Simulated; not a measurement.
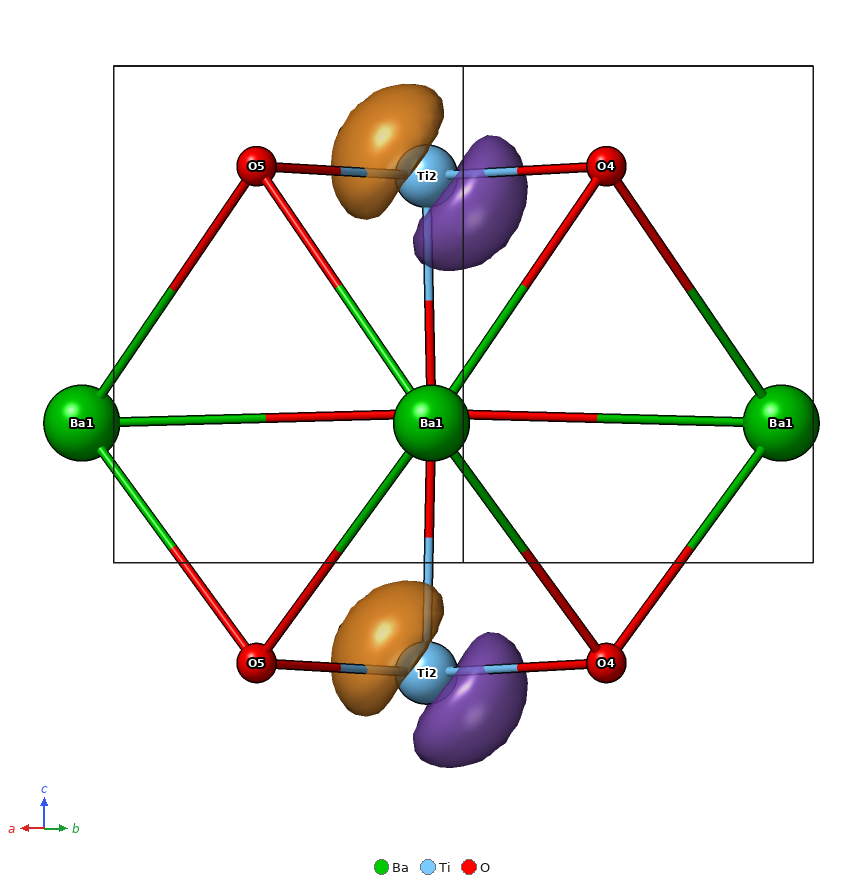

BaTiO$_{3}$: one atom of the 5-atom cell (and its periodic copies) was moved a little. Density after less density before, orange at +0.3 and purple at −0.3 e/Å³, seen along [110]; cell a = 4.00 Å, b = 4.00 Å, c = 4.02 Å, α = 90.00°, β = 90.00°, γ = 90.00°. The lobes lie largely inside the PAW sphere, where the density is a smoothed one.

Space group P4mm; the calculation finds a residual pressure of about 2 GPa at this fixed cell. Not relaxed before the move (largest force component 0.3 eV/Å).

All numbers below come from DFT PBE, scalar-relativistic, plane waves, PAW.

### Find the displaced atom and its direction.

Ti2 moved towards the orange lobe, up and to the left in the picture. In the run the shift was 0.05 Å along [1 −1 1] in the axes of the cell drawn.

### What restoring force does the calculation give for this move?

The force on it changes by 0.05 eV/Å along the move, against it: a stiffness of about 1 eV/Å² for this sublattice shift.

Run times: 42 s (moved atom) and 33 s (base cell), on 2 threads of Intel(R) Xeon(R) Platinum 8259CL CPU @ 2.50GHz (Skylake/Cascade Lake), with other jobs on the host.
